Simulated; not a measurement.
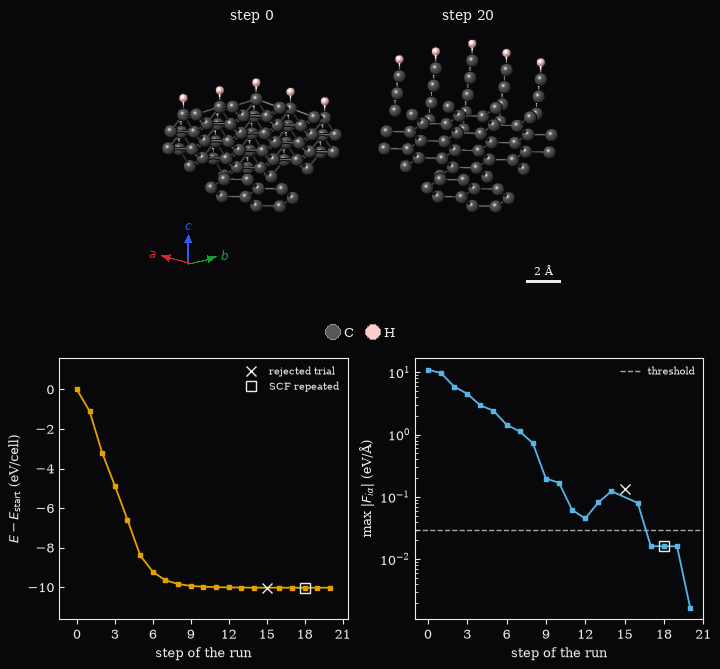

First and last geometry of a constrained relaxation of a slab of composition HC11 (cut from the Fmmm phase), with the history of the run. The picture is a ball-and-stick view of the atoms within 5.8 Å of the atom that moves most (axes of the 3 × 3 repeat of the cell, outlined in the plane, without the vacuum), seen from a free direction.

Case: CH put at a hollow C-C site. The slab is the (0 0 1) face of C with CH on it. 4 atoms are held fixed.

Level of theory: DFT PBE+D3(BJ), scalar-relativistic, plane waves, PAW.

The input:
```yaml
crystal:
  lattice:
    - [2.4655379961, 0.0, 0.0]
    - [-1.2327689981, 2.1341461166, 0.0]
    - [0.0, 0.0, 33.6979673684]
  atoms:
    - { symbol: C, position: [0.0833101797, 0.1666203594, 0.2522407333] }
    - { symbol: C, position: [0.4166898203, 0.8333796406, 0.2522407333] }
    - { symbol: C, position: [0.5833101797, 0.1666203594, 0.3531231674] }
    - { symbol: C, position: [0.9166898203, 0.8333796406, 0.3531231674] }
    - { symbol: C, position: [0.0833101797, 0.1666203594, 0.4540031604] }
    - { symbol: C, position: [0.4166898203, 0.8333796406, 0.4540031604] }
    - { symbol: C, position: [0.5833101797, 0.1666203594, 0.5548855944] }
    - { symbol: C, position: [0.9166898203, 0.8333796406, 0.5548855944] }
    - { symbol: C, position: [0.0833101797, 0.1666203594, 0.6557655875] }
    - { symbol: C, position: [0.4166898203, 0.8333796406, 0.6557655875] }
    - { symbol: C, position: [0.75, 0.5, 0.6717902929] }
    - { symbol: H, position: [0.75, 0.5, 0.7044332114] }
basis:
  ecutwfc: 420
kpoints:
  mp_grid: { grid: [12, 12, 1] }
hamiltonian:
  xc: pbe
  dispersion: d3bj
scf:
  occupations: { method: gaussian, width: 0.1 }
output:
  forces: true
  eigenvalues: true
  write_density: true
  write_potential: true
  elf: true
  volumetric_format: npy
relax:
  adjacent_minimum: "off"
  f_tol: 0.03
  max_steps: 70
  constraints: [{ sites: [0, 1, 2, 3] }]
efield:
  axis: 3
  dipole_correction: true
  ramp_width: 0.04
```

Run as
```bash
dft run input.yaml --threads 1 --pin off --max-ram 2560MiB --backend cpu --events-out ev --progress --plain --runs-dir out
```

Question: Read the history and describe the run.

Answer: It converged. The largest moves, 2.58 Å, are those of C11 and H12. H12 goes along the normal (+c). Largest moves by element: H 2.58 Å, C 2.56 Å. The lattice vectors keep their values. Some distances before and after: C10–C11 1.522 → 3.424 Å, C11–H12 1.100 → 1.123 Å. Near contacts open: C10–C11 (1.52 → 3.42 Å), C9–C11 (1.52 → 3.42 Å). The energy falls by 10.020 eV per cell of the calculation in 18 accepted moves (20 points after the start). Largest force component: 11 eV/Å at the start, 0.0017 eV/Å at the end. The line search rejected the trial step at point 15 of the run, counted from 0. 1 step only repeated the SCF at the same geometry. Cost: 26 min on 1 thread of Intel(R) Xeon(R) Processor @ 2.50GHz (Skylake/Cascade Lake) (shared host), peak memory 0.54 GiB.

Limits of the set-up: the periodic images lie only 2.5 Å apart, so the values are limited by the cell's size.
